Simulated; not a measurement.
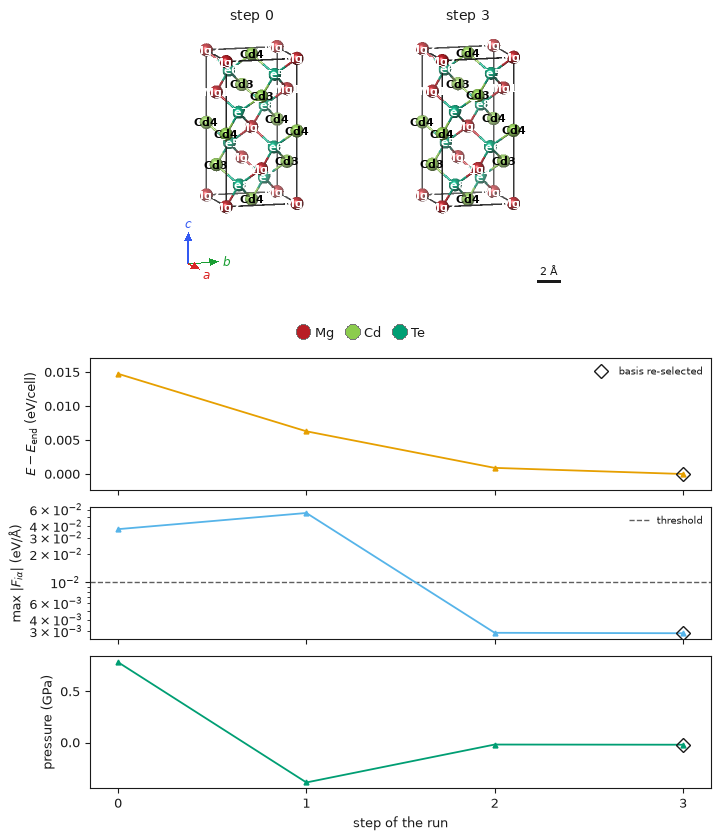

First and last geometry of a relaxation of solid MgCdTe2 (set up in I-42d), with the history of the run. A ball-and-stick model of the conventional cell (2 times the calculation's cell), seen slightly off an axis. Lengths and directions refer to the drawn axes.

The calculation used DFT PBE, scalar-relativistic, plane waves, PAW.

Input
```yaml
crystal:
  lattice:
    - [-3.2563324, 3.2563324, 6.52149725]
    - [3.2563324, -3.2563324, 6.52149725]
    - [3.2563324, 3.2563324, -6.52149725]
  atoms:
    - { symbol: Mg, position: [0.75, 0.25, 0.5] }
    - { symbol: Mg, position: [0.0, 0.0, 0.0] }
    - { symbol: Cd, position: [0.25, 0.75, 0.5] }
    - { symbol: Cd, position: [0.5, 0.5, 0.0] }
    - { symbol: Te, position: [0.63079053, 0.625, 0.50579053] }
    - { symbol: Te, position: [0.11920947, 0.125, 0.49420947] }
    - { symbol: Te, position: [0.875, 0.36920947, 0.99420947] }
    - { symbol: Te, position: [0.375, 0.88079053, 0.00579053] }
basis:
  ecutwfc: 420
kpoints:
  mp_grid: { grid: [6, 6, 6] }
hamiltonian:
  xc: pbe
scf:
  occupations: { method: gaussian, width: 0.02 }
output:
  forces: true
  stress: true
  eigenvalues: true
  write_density: true
  write_potential: true
  elf: true
  volumetric_format: npy
relax:
  adjacent_minimum: "off"
  f_tol: 0.01
  max_steps: 80
  cell: { stress_tol: 0.05 }
```

Run as
```bash
dft run input.yaml --threads 1 --pin off --max-ram 2560MiB --backend cpu --events-out ev --progress --plain --runs-dir out
```

Did the run converge, and what did it change?

It converged. The energy falls by 14.8 meV per cell of the calculation in 2 accepted moves (3 points after the start). The largest force component goes from 0.037 to 0.0029 eV/Å. Pressure: 0.79 GPa at the start and −0.02 GPa at the end. At 1 point the geometry stayed and the basis and grid were re-selected for the new cell (energy shift of 0.9 meV per cell of the calculation at most each time). The atoms keep their places relative to the cell (all moves are under 0.005 Å). The drawn cell changes as follows: a = b 6.513 → 6.559 Å (+0.7 %), c 13.043 → 13.147 Å (+0.8 %); the volume changes by +2.2 %. Among the contacts that change: Cd3–Te5 2.843 → 2.866 Å, Mg1–Te5 2.800 → 2.819 Å. The space group stays I-42d (No. 122).

A run of the PBE cell relaxation behind this (8 atoms in its input) took 4.3 min (wall time) on one thread of Intel Xeon Platinum 8375C (Ice Lake), with a peak memory of 0.87 GiB. The host was shared with other jobs. The program was a development build.
